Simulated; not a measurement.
**Sr7Ti7SeO20 (cell with a defect): density, localisation and related maps**

```xyz
35
Lattice="-3.8911 3.8911 -3.8911 7.7823 3.8911 0.0000 0.0000 -7.7823 -3.8911" Properties=species:S:1:pos:R:3 pbc="T T T"
Sr    0.0881    3.9730   -3.8076
Sr    4.0245   -3.8450   -3.9308
Sr   -0.0880   -0.0818   -3.9747
Sr    4.0176   -0.0089   -3.9927
Sr    3.8911    3.8912   -3.8911
Sr    3.7647    0.0089   -7.6807
Sr   -0.1333   -3.9373   -3.8515
Ti    1.9332   -2.2942   -2.0155
Ti    1.9579    2.2942   -1.8756
Ti   -1.9649   -2.0257   -5.8651
Ti    1.9649   -1.8655   -5.8083
Ti    1.8879    1.9852   -5.7583
Ti    5.8367    1.9456   -1.9456
Ti   -1.8879    1.9059   -2.0239
Se    1.9455    0.0000   -1.9456
O     2.0064    4.0501   -2.1783
O    -2.0063   -0.1589   -5.6039
O     2.0190   -0.0142   -5.6839
O     5.6038    0.0048   -1.9405
O     6.0696    3.8864   -1.9506
O    -2.0190   -3.8769   -5.9896
O     1.9193   -2.2653   -3.9033
O     1.9315    2.1009   -3.9144
O     1.9718   -5.5170   -3.8790
O     1.9547    5.9562   -3.8893
O     5.8367   -1.9455   -3.8911
O     5.8276    1.8261   -3.8930
O    -1.9314    1.7904   -3.8678
O    -0.0335   -2.2090   -1.9575
O     0.0100    2.2372   -1.9172
O     3.8583    1.9594   -5.8643
O     0.0000   -1.9455   -5.8367
O    -0.0099    1.6540   -5.8650
O     3.9246    2.2091   -1.9336
O     3.9240   -1.9594   -5.8092
```

Computed without spin polarisation.

All numbers below come from DFT PBEsol, scalar-relativistic, plane waves, PAW.

Core electrons are frozen (PAW), and the valence fields are smoothed inside the atomic spheres.

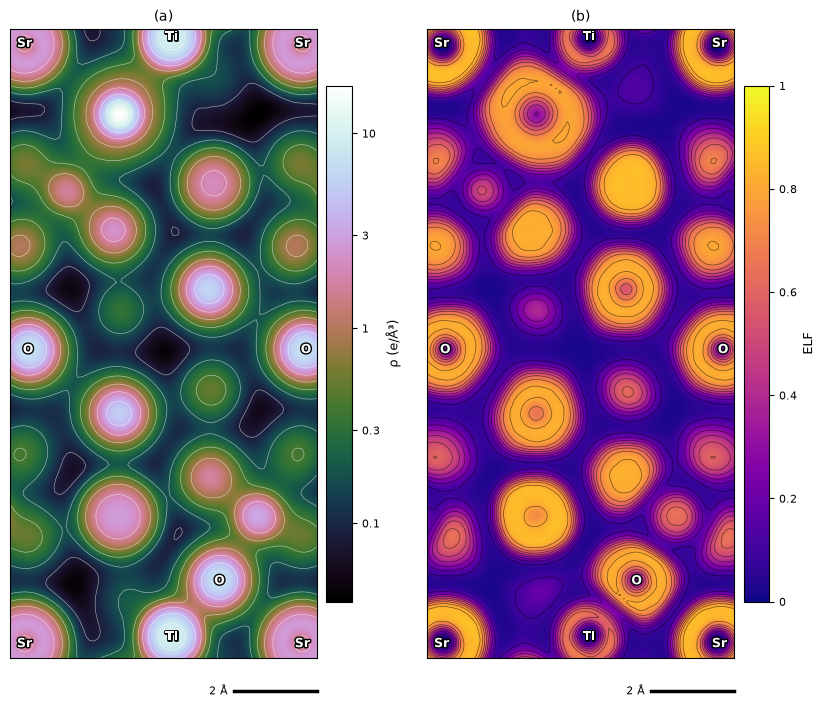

Figure 1. (a) valence electron density; (b) electron localisation function on the (011) plane of the calculation cell.

> Read the bonding off the picture.

The plane passes through Sr, Ti and O nuclei.
Atoms just off the plane (Sr, 0.5 Å away, Ti, 0.6 Å away, Se, 0.3 Å away and O, 0.3 Å away) can leave unmarked features too.
Ti–O (1.78 Å): ρ is about 1.1 e/Å³ halfway; the ELF peaks at about 0.80 in the valence shell of O, 0.5 Å from its nucleus, and is about 0.25 at the midpoint; no localised pair shows between them.
Sr–O (2.52 Å): ρ at the midpoint is about 0.25 e/Å³; the ELF is about 0.10 at the midpoint (a closed-shell, largely ionic contact).
Between the atoms the lowest density in this plane is 0.04 e/Å³.
The features right at Sr and Ti lie inside the PAW spheres, where the map follows smoothed inner orbitals and isn't to be read closely.

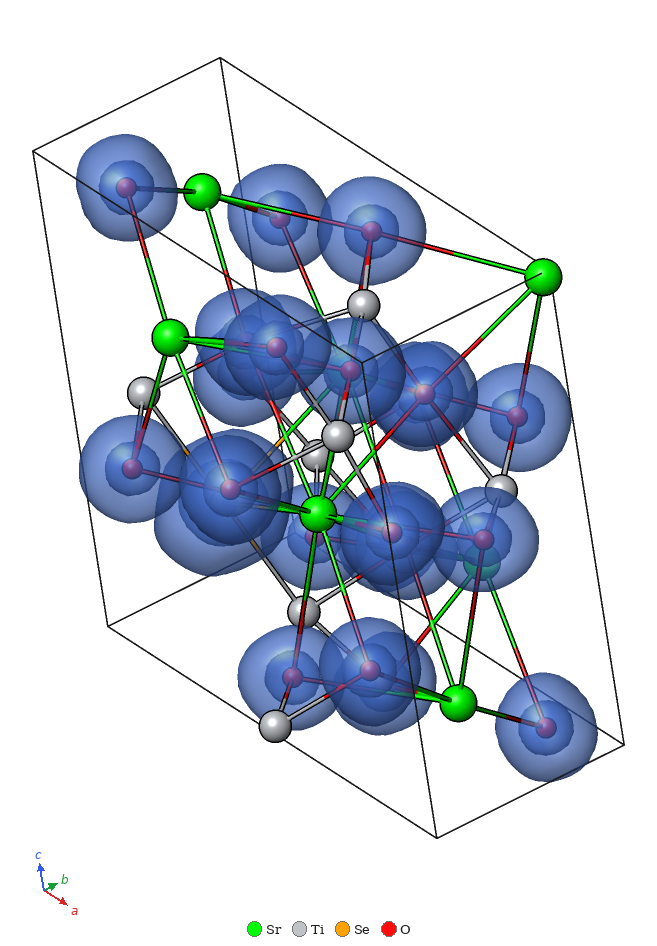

Figure 2. Isosurface of the ELF at 0.75 (blue), seen slightly off an axis. Only the valence region is drawn (cores and ρ < 0.01 e/Å³ removed). Sticks mark near contacts.

> What do the ELF domains correspond to?

The surface consists of 20 regions wrapped around O (the valence shell of each) and one region wrapped around Se (its valence shell), counted in one cell of 35 atoms. Regions shared between cells count once. Profiles from the grid: Ti–Se (2.30 Å): the ELF is about 0.45 at the midpoint.

> Metal or insulator at this level of theory?

It is gapped, with a Kohn–Sham gap of 1.5 eV at the computed k-points (the band edges may lie off the mesh, which would make the gap smaller).

Timing: the PBEsol relaxation behind this (35 atoms in its input) needed 2.8 min (wall time) on 8 threads of Arm Neoverse V1, with a peak memory of 3.3 GiB. The command was `dft run input.yaml --threads 8 --pin off --max-ram 16384MiB --backend cpu --events-out ev --progress --plain --runs-dir out`. The host was shared, so the time is rough. The program was a development build.
